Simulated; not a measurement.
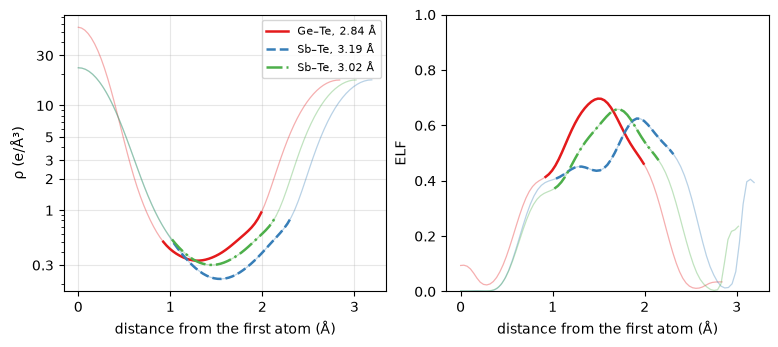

Ge2Sb2Te5. Valence pseudo-density and ELF along straight lines between neighbouring atoms. Thin, pale parts lie inside the atomic spheres.

Space group P-3m1; a cell that goes back to a database of computed crystals (as listed there, or changed since), not necessarily the ambient phase.

These are results of DFT PBE, scalar-relativistic, plane waves, PAW, not measurements.

Core electrons are frozen (PAW), and the valence fields are smoothed inside the atomic spheres.

Input

```
crystal:
  lattice:
    - [4.2648321257, 0.0, 0.0]
    - [-2.1324160628, 3.6934529637, 0.0]
    - [0.0, 0.0, 17.999105]
  atoms:
    - { symbol: Ge, position: [0.0, 0.0, 0.332252] }
    - { symbol: Ge, position: [0.0, 0.0, 0.667748] }
    - { symbol: Sb, position: [0.33333333, 0.66666667, 0.112658] }
    - { symbol: Sb, position: [0.66666667, 0.33333333, 0.887342] }
    - { symbol: Te, position: [0.0, 0.0, 0.0] }
    - { symbol: Te, position: [0.33333333, 0.66666667, 0.790108] }
    - { symbol: Te, position: [0.66666667, 0.33333333, 0.209892] }
    - { symbol: Te, position: [0.33333333, 0.66666667, 0.411045] }
    - { symbol: Te, position: [0.66666667, 0.33333333, 0.588955] }
basis:
  ecutwfc: 420
kpoints:
  mp_grid: { grid: [12, 12, 2] }
hamiltonian:
  xc: pbe
scf:
  occupations: { method: gaussian, width: 0.01 }
output:
  forces: true
  stress: true
  eigenvalues: true
  write_density: true
  write_potential: true
  elf: true
  volumetric_format: npy
relax:
  adjacent_minimum: "off"
  f_tol: 0.005
  max_steps: 80
  cell: { stress_tol: 0.05 }
```

Command:

```sh
dft run input.yaml --threads 2 --pin off --max-ram 5120MiB --backend cpu --events-out ev --progress --plain --runs-dir out
```

Below, planes, directions and counts refer to the conventional cell (a = 4.27 Å, b = 4.27 Å, c = 18.01 Å, α = 90.00°, β = 90.00°, γ = 120.00°).

The fields are those of the relaxed geometry.

Question: Compare the contacts.

Answer: Ge–Te (2.84 Å): the density is about 0.35 e/Å³ at the midpoint; the ELF peaks at about 0.70 in the valence shell of Te, 1.3 Å from its nucleus, and is about 0.70 at the midpoint.
Sb–Te (3.19 Å): the density is about 0.22 e/Å³ at the midpoint; the ELF peaks at about 0.60 in the valence shell of Te, 1.3 Å from its nucleus, and is about 0.45 at the midpoint.
Sb–Te (3.02 Å): ρ is about 0.3 e/Å³ halfway; the ELF peaks at about 0.65 in the valence shell of Te, 1.3 Å from its nucleus, and is about 0.60 at the midpoint.
